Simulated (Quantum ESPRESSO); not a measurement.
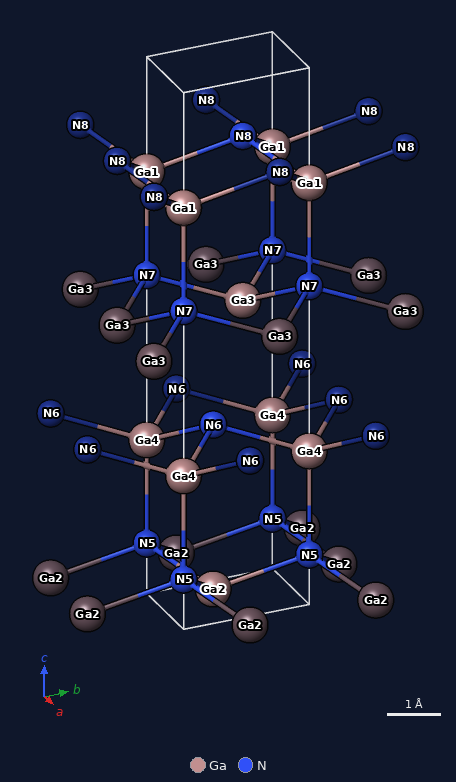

**Figure 1.** The structure as given in the input (ball-and-stick view of the cell of the calculation, seen slightly off an axis; neighbours outside the cell are drawn fainter; atoms are numbered from 1 in the order of the input).

## Single-point calculation of GaN (part 1 of 2)

The run: single-point calculation of GaN (P6₃mc, 8 atoms in the cell). Method and program: Kohn-Sham DFT of a periodic cell, LDA, GBRV 1.5 LDA, no spin polarisation (Quantum ESPRESSO 7.5).

The structure derives from a Materials Project entry. The volume is scaled by 1.02.

## What the program printed
```
This program is part of the open-source Quantum ESPRESSO suite
     for quantum simulation of materials; please cite
         "P. Giannozzi et al., J. Phys.:Condens. Matter 21 395502 (2009);
         "P. Giannozzi et al., J. Phys.:Condens. Matter 29 465901 (2017);
         "P. Giannozzi et al., J. Chem. Phys. 152 154105 (2020);
          URL
     in publications or presentations arising from this work. More details at

     Message from routine setup:
     using ibrav=0 with symmetry is DISCOURAGED, use correct ibrav instead

     K-points division:     npool     =       2
     Subspace diagonalization in iterative solution of the eigenvalue problem:
     a serial algorithm will be used

     G-vector sticks info
     --------------------
     sticks:   dense  smooth     PW     G-vecs:    dense   smooth      PW
     Sum        1159     583    163               102187    36171    5721

     Using Slab Decomposition

     bravais-lattice index     =            0
     lattice parameter (alat)  =       6.1091  a.u.
     unit-cell volume          =     636.7673 (a.u.)^3
     number of atoms/cell      =            8
     number of atomic types    =            2
     number of electrons       =        96.00
     number of Kohn-Sham states=           62
     kinetic-energy cutoff     =      56.0000  Ry
     charge density cutoff     =     448.0000  Ry
     scf convergence threshold =      1.6E-09
     mixing beta               =       0.5000
     number of iterations used =            8  plain     mixing
     Exchange-correlation= SLA  PZ   NOGX NOGC
                           (   1   1   0   0   0   0   0)

     celldm(1)=   6.109120  celldm(2)=   0.000000  celldm(3)=   0.000000
     celldm(4)=   0.000000  celldm(5)=   0.000000  celldm(6)=   0.000000

     crystal axes: (cart. coord. in units of alat)
               a(1) = (   1.000000   0.000000   0.000000 )
               a(2) = (  -0.500000   0.866025   0.000000 )
               a(3) = (   0.000000   0.000000   3.224885 )

     reciprocal axes: (cart. coord. in units 2 pi/alat)
               b(1) = (  1.000000  0.577350 -0.000000 )
               b(2) = (  0.000000  1.154701  0.000000 )
               b(3) = (  0.000000 -0.000000  0.310089 )

     PseudoPot. # 1 for Ga read from file:
     ga_lda_v1.4.uspp.F.UPF
     Pseudo is Ultrasoft + core correction, Zval = 19.0
     Generated by new atomic code, or converted to UPF format
     Using radial grid of  871 points,  6 beta functions with:
                l(1) =   0
                l(2) =   0
                l(3) =   1
                l(4) =   1
                l(5) =   2
                l(6) =   2
     Q(r) pseudized with  8 coefficients,  rinner =    1.250   1.250   1.250
                                                       1.250   1.250

     PseudoPot. # 2 for N  read from file:
     n_lda_v1.2.uspp.F.UPF
     Pseudo is Ultrasoft + core correction, Zval =  5.0
     Generated by new atomic code, or converted to UPF format
     Using radial grid of  729 points,  4 beta functions with:
                l(1) =   0
                l(2) =   0
                l(3) =   1
                l(4) =   1
     Q(r) pseudized with  8 coefficients,  rinner =    0.900   0.900   0.900

     atomic species   valence    mass     pseudopotential
     Ga               19.00    69.72300     Ga( 1.00)
     N                 5.00    14.00700     N ( 1.00)

     12 Sym. Ops. (no inversion) found ( 6 have fractional translation)

   Cartesian axes

     site n.     atom                  positions (alat units)
         1        Ga     tau(   1) = (   0.0000000   0.0000000   2.5343339  )
         2        Ga     tau(   2) = (   0.5000000   0.2886751   0.1204462  )
         3        Ga     tau(   3) = (  -0.0000000   0.5773503   1.7328887  )
         4        Ga     tau(   4) = (   0.0000000   0.0000000   0.9218914  )
         5        N      tau(   5) = (   0.0000000   0.0000000   0.3000368  )
         6        N      tau(   6) = (   0.5000000   0.2886751   1.1085381  )
         7        N      tau(   7) = (   0.0000000   0.0000000   1.9124793  )
         8        N      tau(   8) = (  -0.0000000   0.5773503   2.7209806  )

     number of k points=    28  Fermi-Dirac smearing, width (Ry)=  0.0037
                       cart. coord. in units 2pi/alat
        k(    1) = (   0.0000000   0.0000000   0.0000000), wk =   0.0066667
        k(    2) = (   0.0000000   0.0000000   0.1033629), wk =   0.0133333
        k(    3) = (   0.0000000   0.1154701   0.0000000), wk =   0.0400000
        k(    4) = (   0.0000000   0.1154701   0.1033629), wk =   0.0800000
        k(    5) = (   0.0000000   0.2309401   0.0000000), wk =   0.0400000
        k(    6) = (   0.0000000   0.2309401   0.1033629), wk =   0.0800000
        k(    7) = (   0.0000000   0.3464102   0.0000000), wk =   0.0400000
        k(    8) = (   0.0000000   0.3464102   0.1033629), wk =   0.0800000
        k(    9) = (   0.0000000   0.4618802   0.0000000), wk =   0.0400000
        k(   10) = (   0.0000000   0.4618802   0.1033629), wk =   0.0800000
        k(   11) = (   0.0000000  -0.5773503   0.0000000), wk =   0.0200000
        k(   12) = (   0.0000000  -0.5773503   0.1033629), wk =   0.0400000
        k(   13) = (   0.1000000   0.1732051   0.0000000), wk =   0.0400000
        k(   14) = (   0.1000000   0.1732051   0.1033629), wk =   0.0800000
        k(   15) = (   0.1000000   0.2886751   0.0000000), wk =   0.0800000
        k(   16) = (   0.1000000   0.2886751   0.1033629), wk =   0.1600000
        k(   17) = (   0.1000000   0.4041452   0.0000000), wk =   0.0800000
        k(   18) = (   0.1000000   0.4041452   0.1033629), wk =   0.1600000
        k(   19) = (   0.1000000   0.5196152   0.0000000), wk =   0.0800000
        k(   20) = (   0.1000000   0.5196152   0.1033629), wk =   0.1600000
        k(   21) = (   0.2000000   0.3464102   0.0000000), wk =   0.0400000
        k(   22) = (   0.2000000   0.3464102   0.1033629), wk =   0.0800000
        k(   23) = (   0.2000000   0.4618802   0.0000000), wk =   0.0800000
        k(   24) = (   0.2000000   0.4618802   0.1033629), wk =   0.1600000
        k(   25) = (   0.2000000   0.5773503   0.0000000), wk =   0.0400000
        k(   26) = (   0.2000000   0.5773503   0.1033629), wk =   0.0800000
        k(   27) = (   0.3000000   0.5196152   0.0000000), wk =   0.0400000
        k(   28) = (   0.3000000   0.5196152   0.1033629), wk =   0.0800000

     Dense  grid:   102187 G-vectors     FFT dimensions: (  45,  45, 144)

     Smooth grid:    36171 G-vectors     FFT dimensions: (  30,  30,  96)

     Check: negative core charge=   -0.000001

     Initial potential from superposition of free atoms

     starting charge      92.0000, renormalised to      96.0000
     Starting wfcs are   64 randomized atomic wfcs

     Self-consistent Calculation

     iteration #  1     ecut=    56.00 Ry     beta= 0.50
     Davidson diagonalization with overlap
     ethr =  1.00E-02,  avg # of iterations =  3.9

     total energy              =   -1730.23938943 Ry
     estimated scf accuracy    <      22.35692261 Ry

     iteration #  2     ecut=    56.00 Ry     beta= 0.50
     Davidson diagonalization with overlap
     ethr =  1.00E-02,  avg # of iterations =  2.2

     total energy              =   -1739.63721236 Ry
     estimated scf accuracy    <       7.54463217 Ry

     iteration #  3     ecut=    56.00 Ry     beta= 0.50
     Davidson diagonalization with overlap
     ethr =  7.86E-03,  avg # of iterations =  2.0

     total energy              =   -1740.66170074 Ry
     estimated scf accuracy    <       0.46424120 Ry

     iteration #  4     ecut=    56.00 Ry     beta= 0.50
     Davidson diagonalization with overlap
     ethr =  4.84E-04,  avg # of iterations =  2.5

     total energy              =   -1740.65781448 Ry
     estimated scf accuracy    <       0.10466197 Ry

     iteration #  5     ecut=    56.00 Ry     beta= 0.50
     Davidson diagonalization with overlap
     ethr =  1.09E-04,  avg # of iterations =  3.4

     total energy              =   -1740.66785865 Ry
     estimated scf accuracy    <       0.01672445 Ry

     iteration #  6     ecut=    56.00 Ry     beta= 0.50
     Davidson diagonalization with overlap
     ethr =  1.74E-05,  avg # of iterations =  4.7

     total energy              =   -1740.67100404 Ry
     estimated scf accuracy    <       0.00547226 Ry

     iteration #  7     ecut=    56.00 Ry     beta= 0.50
     Davidson diagonalization with overlap
     ethr =  5.70E-06,  avg # of iterations =  2.1

     total energy              =   -1740.67206933 Ry
     estimated scf accuracy    <       0.00007296 Ry

     iteration #  8     ecut=    56.00 Ry     beta= 0.50
     Davidson diagonalization with overlap
     ethr =  7.60E-08,  avg # of iterations =  5.8

     total energy              =   -1740.67214237 Ry
     estimated scf accuracy    <       0.00001497 Ry

     iteration #  9     ecut=    56.00 Ry     beta= 0.50
     Davidson diagonalization with overlap
     ethr =  1.56E-08,  avg # of iterations =  2.0

     total energy              =   -1740.67214521 Ry
     estimated scf accuracy    <       0.00000037 Ry

     iteration # 10     ecut=    56.00 Ry     beta= 0.50
     Davidson diagonalization with overlap
     ethr =  3.87E-10,  avg # of iterations =  2.5

     total energy              =   -1740.67214526 Ry
     estimated scf accuracy    <       0.00000002 Ry

     iteration # 11     ecut=    56.00 Ry     beta= 0.50
     Davidson diagonalization with overlap
     ethr =  2.37E-11,  avg # of iterations =  4.2

     total energy              =   -1740.67214527 Ry
     estimated scf accuracy    <          3.0E-09 Ry

     iteration # 12     ecut=    56.00 Ry     beta= 0.50
     Davidson diagonalization with overlap
     ethr =  3.08E-12,  avg # of iterations =  2.1

     End of self-consistent calculation

          k = 0.0000 0.0000 0.0000 (  4565 PWs)   bands (ev):

   -83.0259 -83.0258 -82.8852 -82.8852 -82.8852 -82.8852 -82.2105 -82.2105
   -82.1880 -82.1880 -82.1880 -82.1880  -5.6243  -5.3604  -4.5556  -4.5267
    -3.9484  -3.9484  -3.9464  -3.9464  -3.7607  -3.7607  -3.7572  -3.7572
    -3.6876  -3.6075  -3.2768  -3.2768  -3.2763  -3.2763  -3.0436  -3.0436
    -3.0407  -3.0407  -2.7679  -1.9341   3.6687   6.0009   7.1255   9.0723
     9.0723   9.1144   9.1144   9.9163   9.9163   9.9463   9.9463  10.4986
    11.1917  13.6267  13.7803  13.8790  17.1904  17.8977  18.7272  18.8296
    18.8296  19.5320  19.5320  20.4714  20.4714  20.9932

          k = 0.0000 0.0000 0.1034 (  4505 PWs)   bands (ev):

   -83.0259 -83.0258 -82.8852 -82.8852 -82.8852 -82.8852 -82.2105 -82.2105
   -82.1880 -82.1880 -82.1880 -82.1880  -5.5663  -5.4357  -4.5447  -4.5310
    -3.9479  -3.9479  -3.9469  -3.9469  -3.7598  -3.7598  -3.7581  -3.7581
    -3.6765  -3.6401  -3.2767  -3.2767  -3.2764  -3.2764  -3.0429  -3.0429
    -3.0414  -3.0414  -2.5561  -2.1457   4.0817   5.0922   8.1189   9.0826
     9.0826   9.1037   9.1037   9.4731   9.9241   9.9241   9.9391   9.9391
    12.1019  13.0880  13.8400  13.9356  17.4121  17.7562  18.9614  18.9614
    19.1585  19.2910  19.2910  20.2406  20.7311  20.7316

          k = 0.0000 0.1155 0.0000 (  4527 PWs)   bands (ev):

   -83.0258 -83.0258 -82.8853 -82.8853 -82.8852 -82.8852 -82.2105 -82.2105
   -82.1881 -82.1881 -82.1880 -82.1880  -5.5415  -5.3090  -4.5053  -4.4982
    -3.9467  -3.9459  -3.9338  -3.9323  -3.7743  -3.7719  -3.7584  -3.7558
    -3.6467  -3.5420  -3.2602  -3.2597  -3.2594  -3.2456  -3.0613  -3.0533
    -3.0443  -3.0406  -2.6894  -1.8539   3.8197   5.9550   7.0577   8.2842
     8.7389   8.8293   8.9441   8.9943   9.3980   9.7079   9.8902  10.4458
    12.0627  13.9117  14.3721  14.4173  16.9010  17.4009  18.1882  18.9204
    19.1530  19.2977  19.6700  19.8356  20.7181  20.9028

          k = 0.0000 0.1155 0.1034 (  4512 PWs)   bands (ev):

   -83.0258 -83.0258 -82.8853 -82.8853 -82.8852 -82.8852 -82.2105 -82.2105
   -82.1881 -82.1881 -82.1880 -82.1880  -5.4891  -5.3736  -4.5022  -4.4989
    -3.9465  -3.9461  -3.9335  -3.9327  -3.7739  -3.7727  -3.7578  -3.7565
    -3.6310  -3.5828  -3.2600  -3.2596  -3.2584  -3.2531  -3.0579  -3.0546
    -3.0433  -3.0415  -2.4716  -2.0615   4.2106   5.1544   7.7575   8.2480
     8.6842   8.8648   8.8748   8.9462   9.5248   9.7604   9.8504  10.0013
    12.5899  13.4207  14.4399  14.4842  16.9978  17.2489  18.5846  19.0777
    19.1608  19.2794  19.5989  19.6481  20.6448  20.8698

          k = 0.0000 0.2309 0.0000 (  4521 PWs)   bands (ev):

   -83.0258 -83.0258 -82.8855 -82.8855 -82.8853 -82.8853 -82.2104 -82.2104
   -82.1883 -82.1883 -82.1881 -82.1881  -5.3474  -5.1959  -4.4227  -4.3972
    -3.9326  -3.9256  -3.9011  -3.8994  -3.7990  -3.7886  -3.7475  -3.7467
    -3.5444  -3.4196  -3.2181  -3.2172  -3.1886  -3.1227  -3.0906  -3.0435
    -3.0379  -3.0215  -2.4592  -1.6282   4.2406   5.5869   6.4648   6.8754
     7.4090   8.3288   8.4330   8.5289   8.6322   9.2844   9.6442  10.2480
    13.1219  13.8803  14.9277  15.4729  16.6261  16.8022  17.6560  18.4177
    18.6715  19.1371  19.9206  20.3387  20.5712  21.2007

          k = 0.0000 0.2309 0.1034 (  4511 PWs)   bands (ev):

   -83.0258 -83.0258 -82.8855 -82.8855 -82.8853 -82.8853 -82.2104 -82.2104
   -82.1883 -82.1883 -82.1881 -82.1881  -5.3112  -5.2354  -4.4170  -4.4043
    -3.9308  -3.9273  -3.9007  -3.8998  -3.7967  -3.7915  -3.7473  -3.7469
    -3.5207  -3.4592  -3.2179  -3.2175  -3.1802  -3.1510  -3.0795  -3.0556
    -3.0421  -3.0393  -2.2237  -1.8215   4.5367   5.1821   6.6245   6.8687
     7.4512   7.8578   8.3874   8.5325   9.2888   9.3981   9.5714   9.9769
    13.3109  13.6893  15.0489  15.3283  16.5789  16.6874  18.0774  18.5710
    18.6934  19.0241  20.0313  20.2658  20.3258  20.8403

          k = 0.0000 0.3464 0.0000 (  4485 PWs)   bands (ev):

   -83.0258 -83.0258 -82.8858 -82.8858 -82.8854 -82.8854 -82.2104 -82.2104
   -82.1886 -82.1886 -82.1881 -82.1881  -5.1763  -5.1026  -4.3301  -4.3060
    -3.9082  -3.8940  -3.8755  -3.8707  -3.8096  -3.7978  -3.7201  -3.7191
    -3.4101  -3.3235  -3.1747  -3.1716  -3.1519  -3.1253  -3.0328  -3.0266
    -2.8933  -2.6434  -2.0524  -1.3186   4.3980   4.9030   5.1924   5.8072
     5.9813   7.8058   8.1147   8.2114   8.7259   8.8269   9.3262   9.8818
    13.0559  13.7552  14.5614  15.8439  16.4332  16.9590  17.2029  18.1675
    18.8165  19.3142  19.7350  20.5091  21.2243  21.6001

          k = 0.0000 0.3464 0.1034 (  4496 PWs)   bands (ev):

   -83.0258 -83.0258 -82.8858 -82.8858 -82.8854 -82.8854 -82.2104 -82.2104
   -82.1886 -82.1886 -82.1881 -82.1881  -5.1580  -5.1211  -4.3243  -4.3123
    -3.9041  -3.8969  -3.8743  -3.8719  -3.8072  -3.8012  -3.7198  -3.7193
    -3.3895  -3.3460  -3.1739  -3.1723  -3.1447  -3.1315  -3.0313  -3.0282
    -2.8605  -2.7518  -1.8274  -1.4768   4.4580   4.6777   5.3920   5.7420
     6.3571   7.3108   7.8792   8.0682   8.9931   9.2289   9.3192   9.7763
    13.1875  13.5539  14.8227  15.3913  16.6111  16.8125  17.5996  18.0461
    18.9613  19.2736  19.8547  20.6238  20.7495  20.9290

          k = 0.0000 0.4619 0.0000 (  4494 PWs)   bands (ev):

   -83.0258 -83.0258 -82.8860 -82.8860 -82.8854 -82.8854 -82.2104 -82.2104
   -82.1888 -82.1888 -82.1882 -82.1882  -5.0982  -5.0624  -4.2749  -4.2588
    -3.8987  -3.8822  -3.8665  -3.8589  -3.7976  -3.7954  -3.6848  -3.6840
    -3.3204  -3.2538  -3.1605  -3.1523  -3.1486  -3.1445  -3.0106  -3.0061
    -2.3784  -2.1543  -1.5502  -1.0965   3.4288   3.9152   4.4735   4.8641
     6.0241   7.4284   7.8946   8.1588   8.4904   8.8426   9.0738   9.6438
    12.4473  13.1342  14.7233  15.4365  16.2304  16.8961  17.2238  17.9354
    19.2073  19.5544  19.9494  20.4754  21.5796  22.0157

          k = 0.0000 0.4619 0.1034 (  4511 PWs)   bands (ev):

   -83.0258 -83.0258 -82.8860 -82.8860 -82.8854 -82.8854 -82.2104 -82.2104
   -82.1888 -82.1888 -82.1882 -82.1882  -5.0893  -5.0713  -4.2713  -4.2633
    -3.8933  -3.8850  -3.8646  -3.8608  -3.7978  -3.7966  -3.6846  -3.6842
    -3.3049  -3.2718  -3.1567  -3.1510  -3.1503  -3.1464  -3.0095  -3.0072
    -2.3406  -2.2362  -1.4108  -1.1916   3.5284   3.7862   4.4837   4.7130
     6.5554   7.5101   7.5438   7.7240   8.6896   8.9621   9.1270   9.5287
    12.7074  13.1030  14.7742  15.1190  16.2571  16.6100  17.6107  17.9763
    19.4514  19.7704  19.8265  20.6596  20.6874  21.1337

          k = 0.0000-0.5774 0.0000 (  4532 PWs)   bands (ev):
```

The LDA single point behind this (8 atoms in its input) took 46 s on 2 MPI ranks of AMD EPYC 9R45 (Zen 5). Command: `OMP_NUM_THREADS=1 mpirun -n 2 pw.x -nk 2 -in pw.in > pw.out`. The host was shared with other jobs, which can slow a run.
